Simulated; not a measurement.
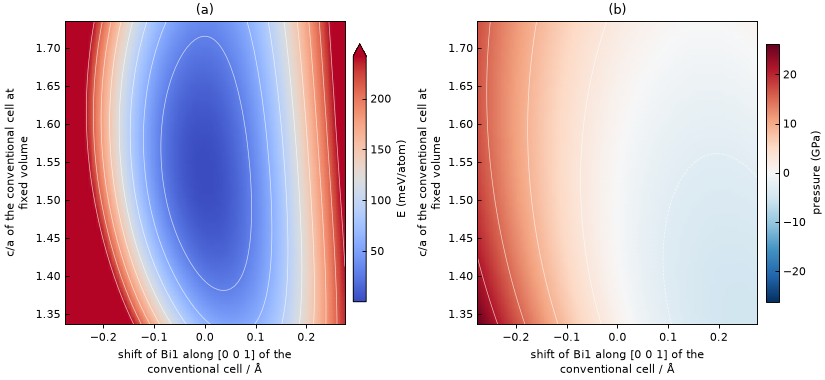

Bi₂O₃ (P-3m1, No. 164; 5 atoms in the cell). The energy is mapped over a free internal coordinate and the cell. First axis: shift of Bi1 along [0 0 1] of the conventional cell, Cartesian (0 0 1), its symmetry partners moved as symmetry demands (measured in the relaxed cell). Second axis: c/a of the conventional cell at fixed volume. Nothing is relaxed (all other coordinates fixed). The scan uses a 7 × 7 grid. Points are written as (first, second). Energies are in meV/atom, from the lowest grid point. Method: DFT PBEsol, scalar-relativistic, plane waves, PAW. Settings: cutoff 520 eV, k-mesh 9×9×6 in the order of the run's cell vectors, gaussian smearing 0.05 eV, no spin polarisation.

Panel (a) is the energy; panel (b) is the computed pressure, in GPa.

In the figure: a smooth colour map with a few white contour lines, one colour for all values above the top of the scale. Between grid points the surface is interpolated.

Question: How does the pressure vary over the map, and what is it at the lowest grid point?

Answer: It runs from −5.0 GPa at (0.276 Å, 1.336) to 26.2 GPa at (−0.276 Å, 1.336). At the lowest grid point, (0.000 Å, 1.536), it is 0.0 GPa.

Timing: the run behind this (5 atoms in its input) took 4.1 min on one thread of Intel Xeon 6975P-C (Granite Rapids). Command: `dft run input.yaml --threads 1 --pin off --max-ram 2048MiB --backend cpu --events-out ev --progress --plain --runs-dir out`. The host was shared with other jobs. The program was a development build.
